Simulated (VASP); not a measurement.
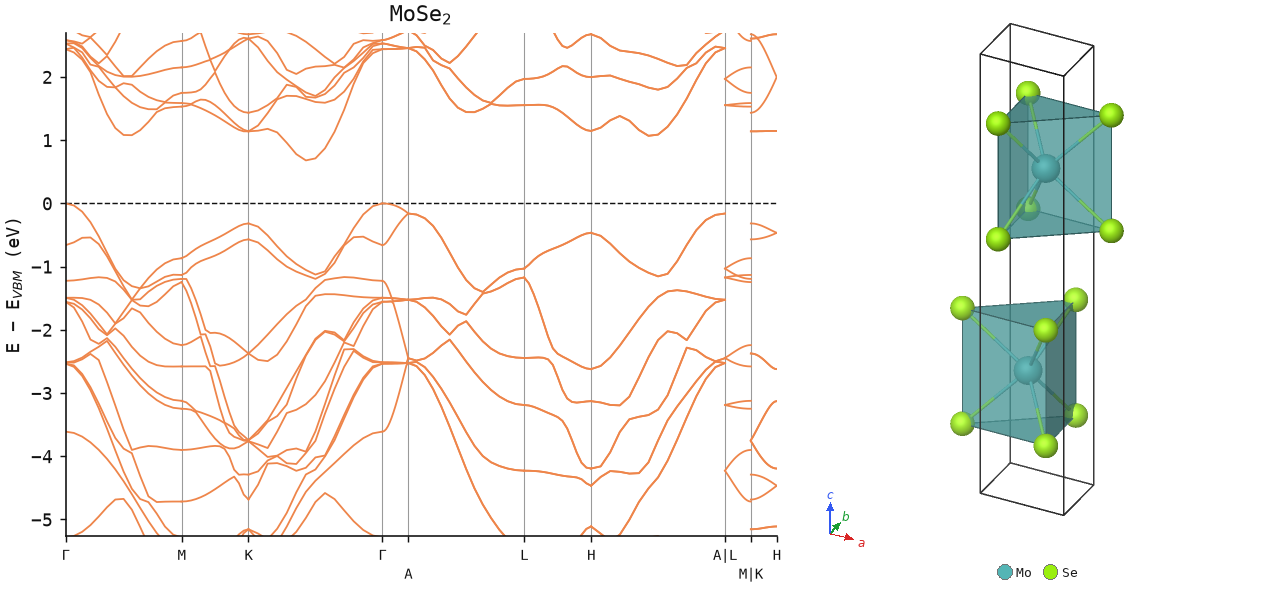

Describe the figure.

Band structure of MoSe$_{2}$, space group P6_3/mmc, 6 atoms in the cell (a = 3.278 Å, c = 12.730 Å (hexagonal axes)), beside the structure. Computed with VASP 6.6.1: LDA, VASP PAW LDA potentials, release 64 (Mo_sv, Se), no spin polarisation, no spin-orbit coupling, 12×12×4 k mesh, 450 eV cutoff, Gaussian smearing of 0.02 eV. Energies are counted from the top of the valence band.

A semiconductor. The gap along this path is 0.68 eV and indirect, from the valence-band top at Γ to the conduction-band bottom between K and Γ; the smallest direct gap is 1.46 eV, at K. The top valence level at Γ is a single band, not degenerate (spin aside). The top valence band spans 1.4 eV and the lowest conduction band 1.8 eV. The direct gaps are 1.46 eV at K, 2.44 eV at Γ and 2.40 eV at M.

Spin-orbit coupling is left out, which matters for Mo and Se. LDA, GGA and most meta-GGA functionals understate gaps. The cell is at −3 GPa in this functional. The cell was derived from a database entry in an earlier step, so it needn't be the measured one.

Timing: the LDA band structure behind this (6 atoms in its input) needed 3.1 min of wall time on 4 MPI ranks of Intel Xeon Platinum 8259CL (Skylake/Cascade Lake). Launch command: `mpirun -np 4 vasp_std > vasp.out`. The host was shared with other jobs, which can slow a run.
